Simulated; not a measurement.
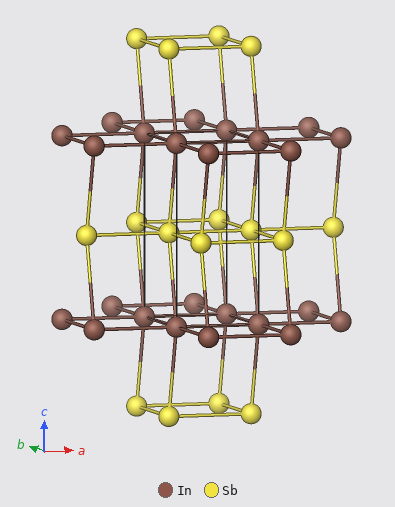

Structure drawing (ball-and-stick), viewed slightly off an axis. The parallelepiped is the conventional unit cell. Bonds that leave the box are completed with the atoms at their other ends.

Lattice: a = 3.216 Å, b = 3.091 Å, c = 6.712 Å, α = 90.00°, β = 91.09°, γ = 90.00°.

The composition is InSb.

> Space group?

P2 (No. 3), with In on 1a and Sb on 1b.

> Coordination numbers?

Counting the bonds as drawn, the numbers of neighbours are In 6 and Sb 6.

Its origin is a structure listed in the Materials Project. The cell was then strained or its atoms displaced on purpose. An electronic-structure calculation with the program was run on it.

At this level of theory the cell isn't at rest (stretched, at -5 GPa), so its distances can differ from those at equilibrium, the more so the softer the solid.

The PBEsol single point behind this (2 atoms in its input) took 59 s on one thread (processor not recorded). The program was a development build.
